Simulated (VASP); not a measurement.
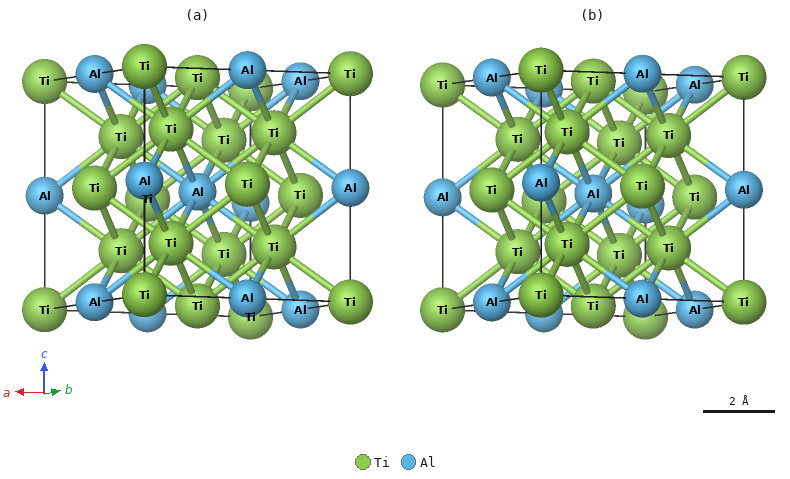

The structure of crystalline Ti3Al (set up in Fm-3m) before (left) and after (right) a relaxation, at one scale.

A ball-and-stick model of the conventional cell (4 times the calculation's cell), seen from a free direction. Lengths and directions refer to the drawn axes.

The run lets cell and atoms move.

Computed with Kohn-Sham DFT of a periodic cell, PBEsol, VASP PAW PBE potentials, recommended (VASP 6.6.1).

Input
```
PREC = Accurate
ENCUT = 600
EDIFF = 1E-7
ISMEAR = 0
SIGMA = 0.1
LREAL = False
LASPH = True
NELM = 100
ALGO = Fast
ISIF = 3
LWAVE = False
LCHARG = False
GGA = PS
IBRION = 2
NSW = 90
EDIFFG = -0.005
```

Run as
```bash
cat potpaw_PBE.64/Ti_sv/POTCAR potpaw_PBE.64/Al/POTCAR > POTCAR
mpirun -np 1 vasp_std > vasp.out
```

> Describe what moved and what it gained.

No atom moves by more than 0.005 Å relative to the cell. Cell: a = b = c 6.464 → 6.368 Å (−1.5 %). Volume −4.4 %. Among the contacts that change: Ti–Ti 3.232 → 3.184 Å, Ti–Ti 2.799 → 2.758 Å, Al–Ti 2.799 → 2.758 Å. The space group stays Fm-3m (No. 225). The energy falls by 11.6 meV per atom in 2 geometry steps. All forces vanish by symmetry, so only the cell relaxes. The pressure goes from −4.90 to −0.02 GPa.

The PBEsol cell relaxation behind this (4 atoms in its input) took 28 min of wall time on one MPI rank of AMD EPYC 7R13 (Zen 3). The host was shared, so the time is rough.
